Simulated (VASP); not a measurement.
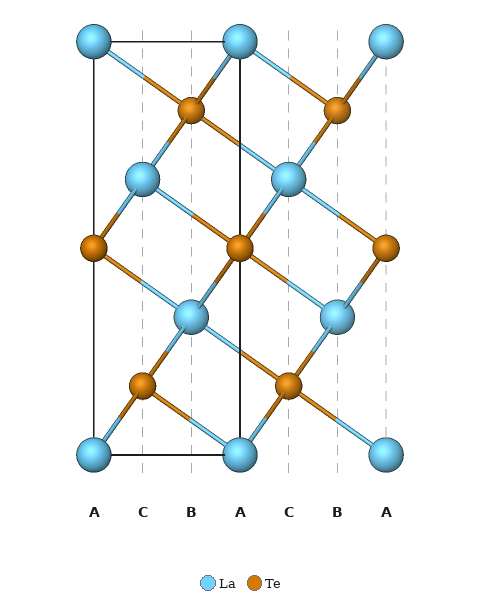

The picture looks along a close-packed row of the hexagonal mesh; [111] points upwards. The dashed lines mark the three columns A (0, 0), B (1/3, 2/3) and C (2/3, 1/3). The box is the hexagonal cell of the face-centred cubic lattice. The sequence starts with the first layer at or above the cell's origin.

System LaTe; source of the atomic positions: coordinates from a relaxation with VASP Kohn-Sham DFT of a periodic cell, BLYP, VASP PAW PBE potentials, recommended (VASP 6.6.1).

List the layers of one repeat.

Answer. La(A) – Te(C) – La(B) – Te(A) – La(C) – Te(B) (six layers in 11.49 Å).

How are the Te layers alone stacked?

Answer. Te layers alone: CAB, the cubic close-packed type.

Which positions between or in the Te layers do the other atoms fill?

Answer. La: three octahedral sites, counted in one hexagonal cell.

Heights of the layers:

| layer | atoms (column) | height (Å) | to next (Å) |
| --- | --- | --- | --- |
| 1 | La(A) | 0.00 | 1.91 |
| 2 | Te(C) | 1.91 | 1.91 |
| 3 | La(B) | 3.83 | 1.91 |
| 4 | Te(A) | 5.74 | 1.91 |
| 5 | La(C) | 7.66 | 1.91 |
| 6 | Te(B) | 9.57 | 1.91 |

The BLYP cell relaxation behind this (2 atoms in its input) took 3 min on one MPI rank of Intel Xeon Platinum 8488C (Sapphire Rapids). Launch command: `mpirun -np 1 vasp_std > vasp.out`. The host was shared with other jobs.
